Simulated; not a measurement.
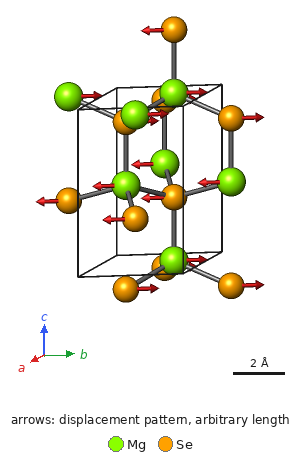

Normal modes of solid MgSe, space group P6₃mc (No. 186), at the zone centre. The optical levels lie at 58 (×2), 161, 252, 258 (×2), 263 (×2), 282 cm⁻¹. One mode is drawn. The red arrows are the displacements of the atoms (eigenvector over the root of the mass), of arbitrary overall length and sign. Style: ball-and-stick. Shown: the cell of the calculation, slightly off an axis.

Computed with an electronic-structure code, DFT PBE, scalar-relativistic, plane waves, PAW. (plane-wave cutoff 420 eV; k-point mesh 6 × 6 × 4; occupations fixed; no spin polarisation)

Frequencies are those without the non-analytic (LO–TO) term.

Which of these frequencies is the drawn mode's?

The level at 58 cm⁻¹. This is the E₂ mode (doubly degenerate; one member of the set is drawn), the lowest optical level, Raman-active by symmetry. All motion is along b; atoms of one kind move against one another, with no net shift of any sublattice; the Mg–Se bond lengths don't change to first order, so for these it is a bending, tilting or sliding motion; the kinetic energy is shared as Se 77 %, Mg 23 %.

The PBE phonon run behind this needed 3.3 min of wall time on one thread of AMD EPYC 9B14 (Zen 4), with a peak memory of 1.1 GiB. The command was `dft run input.yaml --threads 1 --pin off --max-ram 2560MiB --backend cpu --events-out ev --progress --plain --runs-dir out`. The host was shared, and the program was a development build.
